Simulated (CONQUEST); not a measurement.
SiC: geometry relaxation (part 2 of 2)

SiC (P1, 8 atoms in the cell); Kohn-Sham DFT of a periodic cell, PBEint, PseudoDojo NC PBEsol, no spin polarisation (CONQUEST 1.3); 9×5×5 k-mesh, fermi-dirac of 0.027 eV. The structure derives from an entry of the Crystallography Open Database. It belongs to a series of runs on one base structure; here: atoms moved at random by about 0.15 A.

Geometry of the input (Å; fractional positions):
```
3.0760  0.0000  0.0000
0.0000  5.0480  0.0000
0.0000  0.0000  5.3278
Si 0.0254  0.5354  0.3425
Si 0.5254  0.5354  0.8425
Si 0.4910  0.0062  0.1904
Si 0.9910  0.0062  0.6904
C  0.0151  0.8630  0.3183
C  0.5151  0.8630  0.8183
C  0.0296  0.3677  0.6407
C  0.5296  0.3677  0.1407
```

**The program's output, continued**
```
      force: Forces on atoms (Ha/a0)
      force:  Atom   X              Y              Z
      force:     1  -0.0004742337  -0.1367850060  -0.0637981694
      force:     2  -0.0004742337  -0.1367850060  -0.0637981694
      force:     3   0.0463883499   0.0249197780  -0.0634265387
      force:     4   0.0463883498   0.0249197780  -0.0634265387
      force:     5  -0.0406515164   0.0766115821   0.0524780451
      force:     6  -0.0406515163   0.0766115821   0.0524780451
      force:     7  -0.0050615197   0.0352469053   0.0746488535
      force:     8  -0.0050615197   0.0352469053   0.0746488535

      force: Maximum force :        0.13678501(Ha/a0) on atom         2 in y direction
      force: Force Residual:        0.10804236 Ha/a0
      force: Total stress:        -10.04025194   -10.20269102   -10.50321747 GPa
      force: Average pressure:     10.24872015 GPa

      get_E_and_F: Change in energy during last step of electronic optimisation:  0.96248E-08
      safemin_cell: exit after    4 iterations with enthalpy      -40.3519747053 Ha

    cell_cg_run: simulation cell dimensions:
           5.89078 a0 x     10.08243 a0 x     10.17708 a0

    GeomOpt - Iter:    2 MaxStr:   0.50321747 GPa H:     -40.35197471 Ha dH:  -0.00014355Ha

    Maximum stress:                0.50321747 GPa
    Stress tolerance:              0.20000000 GPa
    Change in stress:             -0.89788453 GPa
    Enthalpy change:              -0.00014355 Ha
    Enthalpy tolerance:            0.00001000 Ha

      safemin_cell: seeking bracketing triplet of points

      PulayMixSC: Starting Pulay mixing, A_up =  0.500 A_dn =  0.500
      PulayMixSC: Spin non-polarised calculation.
          Harris-Foulkes Energy            :       -40.557599681568874 Ha
      PulayMixSC: Pulay iteration     1 residual:              0.89964E-05
          Harris-Foulkes Energy            :       -40.557599539703801 Ha
      PulayMixSC: Pulay iteration     2 residual:              0.27817E-05
          Harris-Foulkes Energy            :       -40.557599528288918 Ha
      PulayMixSC: Pulay iteration     3 residual:              0.94955E-06
      PulayMixSC: Reached SCF tolerance of  0.94955E-06 after      3 iterations
      | Number of electrons      =        32.000012
      |* Harris-Foulkes energy   =       -40.557599528288918 Ha
      |* DFT total energy        =       -40.557599526776045 Ha
      get_E_and_F: Change in energy during last step of electronic optimisation:  0.11415E-07
      PulayMixSC: Starting Pulay mixing, A_up =  0.500 A_dn =  0.500
      PulayMixSC: Spin non-polarised calculation.
          Harris-Foulkes Energy            :       -40.557686106260768 Ha
      PulayMixSC: Pulay iteration     1 residual:              0.42864E-05
          Harris-Foulkes Energy            :       -40.557686073688259 Ha
      PulayMixSC: Pulay iteration     2 residual:              0.13366E-05
          Harris-Foulkes Energy            :       -40.557686071088497 Ha
      PulayMixSC: Pulay iteration     3 residual:              0.44567E-06
      PulayMixSC: Reached SCF tolerance of  0.44567E-06 after      3 iterations
      | Number of electrons      =        32.000012
      |* Harris-Foulkes energy   =       -40.557686071088497 Ha
      |* DFT total energy        =       -40.557686070763680 Ha
      get_E_and_F: Change in energy during last step of electronic optimisation:  0.25998E-08
      PulayMixSC: Starting Pulay mixing, A_up =  0.500 A_dn =  0.500
      PulayMixSC: Spin non-polarised calculation.
          Harris-Foulkes Energy            :       -40.557814239072030 Ha
      PulayMixSC: Pulay iteration     1 residual:              0.66625E-05
          Harris-Foulkes Energy            :       -40.557814161421888 Ha
      PulayMixSC: Pulay iteration     2 residual:              0.20675E-05
          Harris-Foulkes Energy            :       -40.557814155100857 Ha
      PulayMixSC: Pulay iteration     3 residual:              0.70844E-06
      PulayMixSC: Reached SCF tolerance of  0.70844E-06 after      3 iterations
      | Number of electrons      =        32.000012
      |* Harris-Foulkes energy   =       -40.557814155100857 Ha
      |* DFT total energy        =       -40.557814154233796 Ha
      get_E_and_F: Change in energy during last step of electronic optimisation:  0.63210E-08

      safemin_cell: Interpolating minimum

      PulayMixSC: Starting Pulay mixing, A_up =  0.500 A_dn =  0.500
      PulayMixSC: Spin non-polarised calculation.
          Harris-Foulkes Energy            :       -40.557707724961162 Ha
      PulayMixSC: Pulay iteration     1 residual:              0.58175E-05
          Harris-Foulkes Energy            :       -40.557707665960223 Ha
      PulayMixSC: Pulay iteration     2 residual:              0.18167E-05
          Harris-Foulkes Energy            :       -40.557707660999981 Ha
      PulayMixSC: Pulay iteration     3 residual:              0.63152E-06
      PulayMixSC: Reached SCF tolerance of  0.63152E-06 after      3 iterations
      | Number of electrons      =        32.000012
      |* Harris-Foulkes energy   =       -40.557707660999981 Ha
      |* DFT total energy        =       -40.557707660199732 Ha

      force: Forces on atoms (Ha/a0)
      force:  Atom   X              Y              Z
      force:     1  -0.0004711049  -0.1366664403  -0.0634258559
      force:     2  -0.0004711049  -0.1366664403  -0.0634258560
      force:     3   0.0463332654   0.0248417806  -0.0633623095
      force:     4   0.0463332654   0.0248417806  -0.0633623095
      force:     5  -0.0405466116   0.0764592398   0.0524648971
      force:     6  -0.0405466116   0.0764592398   0.0524648971
      force:     7  -0.0050677074   0.0353820625   0.0743230237
      force:     8  -0.0050677074   0.0353820625   0.0743230237

      force: Maximum force :        0.13666644(Ha/a0) on atom         2 in y direction
      force: Force Residual:        0.10784658 Ha/a0
      force: Total stress:         -9.91140967    -9.91402603   -10.03750865 GPa
      force: Average pressure:      9.95431478 GPa

      get_E_and_F: Change in energy during last step of electronic optimisation:  0.49602E-08
      safemin_cell: exit after    4 iterations with enthalpy      -40.3519799929 Ha

    cell_cg_run: simulation cell dimensions:
           5.89149 a0 x     10.08603 a0 x     10.18602 a0

    GeomOpt - Iter:    3 MaxStr:   0.08859033 GPa H:     -40.35197999 Ha dH:  -0.00000529Ha

    Maximum stress:                0.08859033 GPa
    Stress tolerance:              0.20000000 GPa
    Change in stress:              0.28212283 GPa
    Enthalpy change:              -0.00000529 Ha
    Enthalpy tolerance:            0.00001000 Ha

    GeomOpt converged in    3 iterations
    cell_cg_run:Enthalpy change below threshold:         -0.00000529 Ha
    cell_cg_run:Maximum stress below threshold:           0.08859033 GPa

    cell_cg_run: final simulation box dimensions are:
             5.89149 a0 x     10.08603 a0 x     10.18602 a0

    BIBLIOGRAPHY: Please consider citing the following references in the conquest.bib file

    CONQUEST:         Bowler2002pt, Miyazaki2004, Nakata2020
    Basis:            Bowler2019
    DM:               Bowler:2006xr
    Pseudopotentials: Hamann2013, Bowler2019
    XC references from LibXC:

    Warnings written to file Conquest_warnings; please check
```

**File coords.dat**
```
    5.8127975593     0.0000000000     0.0000000000
    0.0000000000     9.5393374771     0.0000000000
    0.0000000000     0.0000000000    10.0680607067
8
  0.1474793933   5.1075234540   3.4478224911 1 T T T
  3.0538781730   5.1075234540   8.4818528445 1 T T T
  2.8541504488   0.0594682298   1.9169335884 1 T T T
  5.7605492285   0.0594682298   6.9509639418 1 T T T
  0.0875000417   8.2325245574   3.2047946077 2 T T T
  2.9938988213   8.2325245574   8.2388249611 2 T T T
  0.1719774286   3.5072709742   6.4509085366 2 T T T
  3.0783762083   3.5072709742   1.4168781833 2 T T T
```

**File coord_next.dat**
```
      5.89149496419799590      0.00000000000000000      0.00000000000000000
      0.00000000000000000     10.08602845281901139      0.00000000000000000
      0.00000000000000000      0.00000000000000000     10.18602323204885884
       8
      0.14947606450869741      5.40023109614789565      3.48821893484949808     1  T  T  T
      3.09522354665837263      5.40023109614789565      8.58123055092451281     1  T  T  T
      2.89279177962523182      0.06287630134078459      1.93939335832006288     1  T  T  T
      5.83853926177490568      0.06287630134078459      7.03240497439507628     1  T  T  T
      0.08868467373646914      8.70432324297118853      3.24234361303099661     2  T  T  T
      3.03443215578479020      8.70432324297118853      8.33535522910601223     2  T  T  T
      0.17430577002145498      3.70826956509787209      6.52649066546672607     2  T  T  T
      3.12005325217112928      3.70826956509787209      1.43347904949288463     2  T  T  T
```

**Trajectory as extended XYZ (Å, eV, eV/Å), 4 frames, from step=0 to step=3**
```
8
Lattice="3.0760 0.0000 0.0000 0.0000 5.0480 0.0000 0.0000 0.0000 5.3278" Properties=species:S:1:pos:R:3:forces:R:3 step=0 energy=-1102.43623
Si    0.0780    2.7028    1.8245   -0.0135  -9.7908  -3.4379
Si    1.6160    2.7028    4.4884   -0.0135  -9.7908  -3.4379
Si    1.5104    0.0315    1.0144    2.6176   0.9661  -3.4580
Si    3.0484    0.0315    3.6783    2.6176   0.9661  -3.4580
C     0.0463    4.3565    1.6959   -2.3593   6.4002   2.7683
C     1.5843    4.3565    4.3598   -2.3593   6.4002   2.7683
C     0.0910    1.8560    3.4137   -0.2454   2.4264   4.1281
C     1.6290    1.8560    0.7498   -0.2454   2.4264   4.1281
8
Lattice="3.1263 0.0000 0.0000 0.0000 5.3542 0.0000 0.0000 0.0000 5.3765" Properties=species:S:1:pos:R:3:forces:R:3 step=1 energy=-1103.64637
Si    0.0793    2.8668    1.8412   -0.0270  -6.8793  -3.3197
Si    1.6425    2.8668    4.5294   -0.0270  -6.8793  -3.3197
Si    1.5350    0.0334    1.0237    2.3570   1.2651  -3.2293
Si    3.0982    0.0334    3.7119    2.3570   1.2651  -3.2293
C     0.0471    4.6208    1.7114   -2.0441   3.8445   2.6783
C     1.6102    4.6208    4.3996   -2.0441   3.8445   2.6783
C     0.0925    1.9686    3.4449   -0.2661   1.7694   3.8641
C     1.6556    1.9686    0.7566   -0.2661   1.7694   3.8641
8
Lattice="3.1173 0.0000 0.0000 0.0000 5.3354 0.0000 0.0000 0.0000 5.3855" Properties=species:S:1:pos:R:3:forces:R:3 step=2 energy=-1103.62371
Si    0.0791    2.8567    1.8443   -0.0244  -7.0338  -3.2806
Si    1.6377    2.8567    4.5370   -0.0244  -7.0338  -3.2806
Si    1.5306    0.0333    1.0254    2.3854   1.2814  -3.2615
Si    3.0892    0.0333    3.7181    2.3854   1.2814  -3.2615
C     0.0469    4.6045    1.7143   -2.0904   3.9395   2.6985
C     1.6056    4.6045    4.4070   -2.0904   3.9395   2.6985
C     0.0922    1.9616    3.4506   -0.2603   1.8125   3.8386
C     1.6509    1.9616    0.7579   -0.2603   1.8125   3.8386
8
Lattice="3.1176 0.0000 0.0000 0.0000 5.3373 0.0000 0.0000 0.0000 5.3902" Properties=species:S:1:pos:R:3:forces:R:3 step=3 energy=-1103.63145
Si    0.0791    2.8577    1.8459   -0.0242  -7.0277  -3.2615
Si    1.6379    2.8577    4.5410   -0.0242  -7.0277  -3.2615
Si    1.5308    0.0333    1.0263    2.3826   1.2774  -3.2582
Si    3.0896    0.0333    3.7214    2.3826   1.2774  -3.2582
C     0.0469    4.6061    1.7158   -2.0850   3.9317   2.6979
C     1.6058    4.6061    4.4109   -2.0850   3.9317   2.6979
C     0.0922    1.9623    3.4537   -0.2606   1.8194   3.8218
C     1.6511    1.9623    0.7586   -0.2606   1.8194   3.8218
```

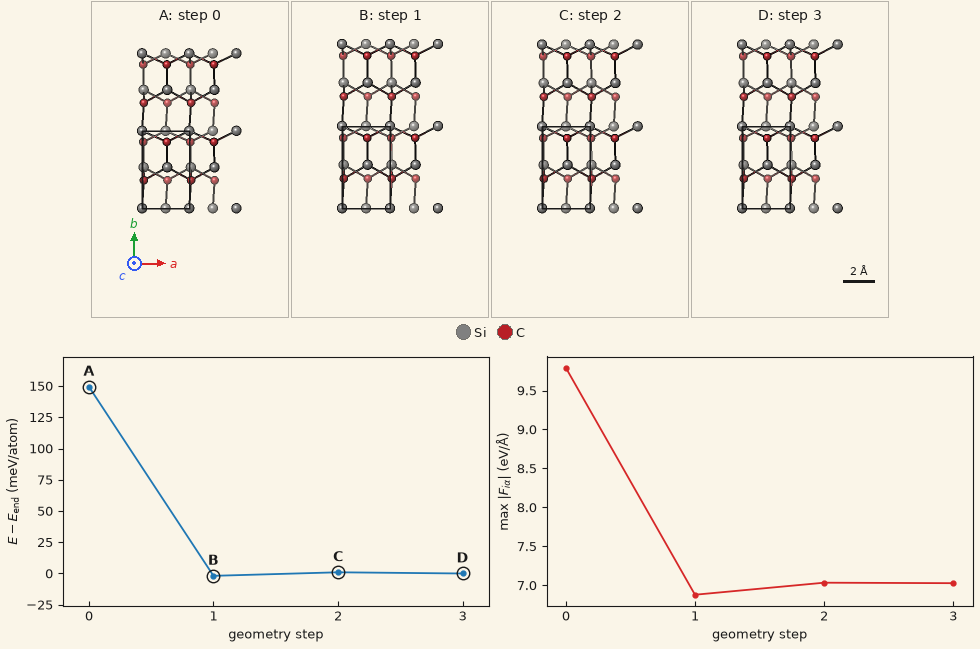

**Figure 1.** Frames of the relaxation (ball-and-stick view of the cell of the calculation, repeated 2 × 2 × 1, along the c axis) above the curves, on which the letters mark them (steps are counted from 0).

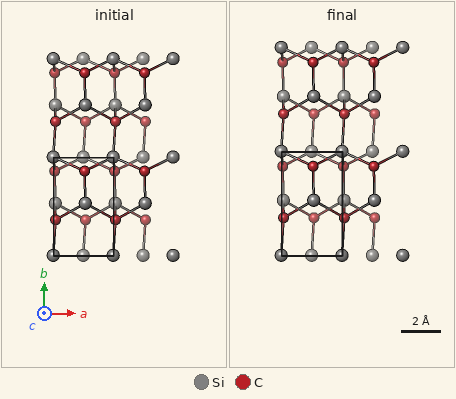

**Figure 2.** Before (left) and after (right) the relaxation, at one scale (ball-and-stick view of the cell of the calculation, repeated 2 × 2 × 1, along the c axis). The energy falls by 149 meV per atom in 3 geometry steps. Largest force component: 9.8 eV/Å at the start, 7 eV/Å at the end. The atoms keep their places relative to the cell (all moves are under 0.005 Å). The volume changes by +8.4 %, with a 3.076 → 3.118 Å (+1.4 %), b 5.048 → 5.337 Å (+5.7 %), c 5.328 → 5.390 Å (+1.2 %). Distances before and after: Si3–C8 1.847 → 1.951 Å, Si1–C5 1.659 → 1.754 Å, Si1–C8 2.068 → 2.111 Å, Si1–C7 1.801 → 1.840 Å. The space group stays P1 (No. 1). (Atoms are counted from 1 in the order of the input.)

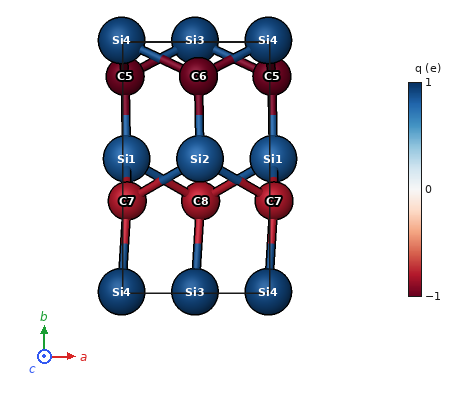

**Figure 3.** Mulliken charges, as the colour of each atom (ball-and-stick view of the cell of the calculation, along the c axis; atoms are numbered from 1 in the order of the input). By element: Si +0.85 to +0.91 and C −0.97 to −0.80 e.

**Results in brief**

- outcome: converged
- space group (tolerance 0.01 Å): P1 (1)
- electrons treated: 32
- free energy: −1103.6314 eV
- Fermi energy: −3.667 eV
- gap on the k-point mesh: 1.30 eV
- pressure: 9.95 GPa
- final volume: 89.69 Å³
- largest force (length of the vector) at the end: 7.748 eV/Å
- final cell: a = 3.118 Å, b = 5.337 Å, c = 5.390 Å, α = 90.00°, β = 90.00°, γ = 90.00°
- hardware: 1 thread of AMD EPYC (Zen 5), 16 GiB of memory available, shared host

**Remarks**

Settings noted for this run: atoms moved at random by about 0.15 A. Further notes kept with the run: read_and_write: Functional in input file differs to pseudopotential but proceeding: -60062 -116133. Points of doubt noted for this run: potential of other functional; small atomic basis.
